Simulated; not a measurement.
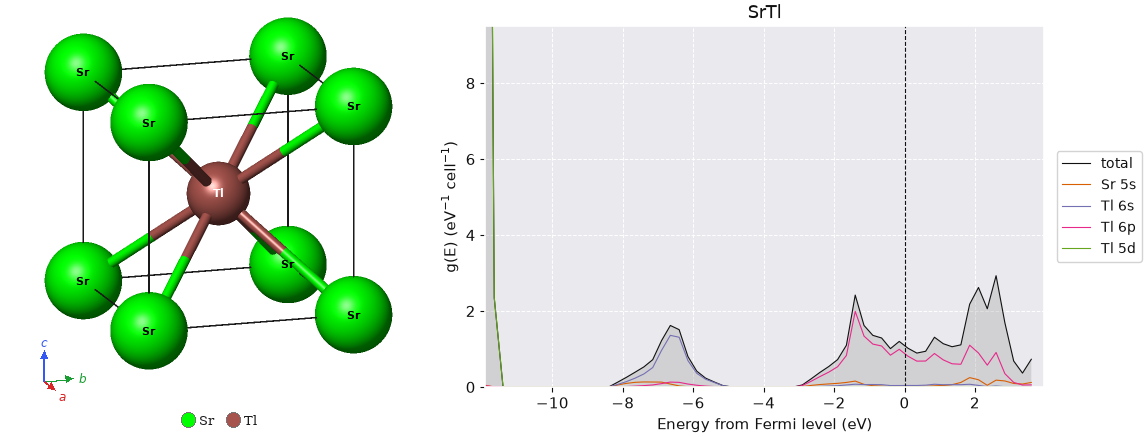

Density of states, beside the structure. Energies are counted from the Fermi level. The partial curves are projected on Löwdin-orthogonalised atomic shells; they sum to less than the total at higher energies, where shells without a projector contribute.

System: SrTl, space group Pm-3m (No. 221), 2 atoms in the cell.

```xyz
2
Lattice="4.0309 0.0000 0.0000 0.0000 4.0309 0.0000 0.0000 0.0000 4.0309" Properties=species:S:1:pos:R:3 pbc="T T T"
Sr    0.0000    0.0000    0.0000
Tl    2.0154    2.0154    2.0154
```

Computed with an electronic-structure code: DFT with r2SCAN, PAW plane waves, no spin polarisation, 8×8×8 k mesh, 500 eV cutoff, Gaussian smearing of 0.045 eV.

> Metal or insulator, and how many states lie at the Fermi level?

It is a metal. The density of states at the Fermi level is about 1.1 per eV and cell (mean within 0.25 eV), or 0.55 per atom.

> Where is the centre of the Tl 5d band?

Over the range shown, the centre of the Tl 5d weight lies 11.9 eV below the Fermi level, and the shell is essentially full.

> Which states dominate at the Fermi level?

By projected weight, the states within 0.3 eV of the Fermi level are Tl 6p almost alone.

Spin-orbit coupling is left out, which matters for Tl.

The run behind this (2 atoms in its input) took 15 s of wall time on one thread (processor not recorded). The program was a development build.
